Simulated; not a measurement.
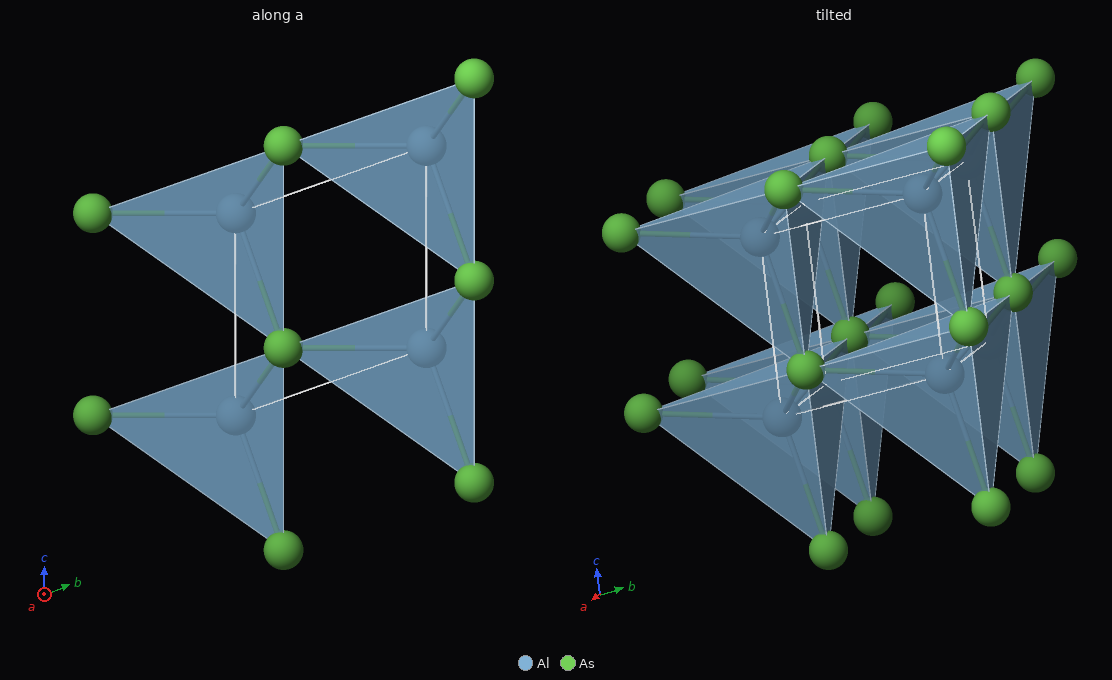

An orthographic polyhedral view of the structure, along the a axis and slightly off an axis. The edges of the simulation cell are marked. A few atoms beyond the faces are included.

The input:
```yaml
crystal:
  lattice:
    - [0.0, 2.8389251756, 2.8389251756]
    - [2.8389251756, 0.0, 2.8389251756]
    - [2.8389251756, 2.8389251756, 0.0]
  atoms:
    - { symbol: Al, position: [0.0, 0.0, 0.0] }
    - { symbol: As, position: [0.25, 0.25, 0.25] }
kpoints:
  mp_grid: { grid: [6, 6, 6] }
hamiltonian:
  xc: r2scan
scf:
  occupations: { method: fixed }
dielectric: {}
```
Run as:
```sh
dft run input.yaml --threads 2 --pin off --max-ram 2211MiB --backend cpu --events-out ev --progress --plain --runs-dir out
```

Calculation details: DFT, r2SCAN, plane waves, PAW; a kinetic-energy cutoff of 500 eV, k-points on a 6×6×6 grid, no spin polarisation.

Predict the gap.

Answer. A semiconductor at this level, with a gap of 1.81 eV, indirect; the smallest direct gap is 2.63 eV.

State the electronic part of the dielectric constant.

Answer. ε∞ averages 8.2.

The cell started as a structure as deposited in the Crystallography Open Database. Earlier steps of the study may have refined or changed the cell and positions. It was run through an electronic-structure code as a DFT input.

Time and hardware: the run behind this (2 atoms in its input) took 34 s on 2 threads (processor not recorded). The program was a development build.
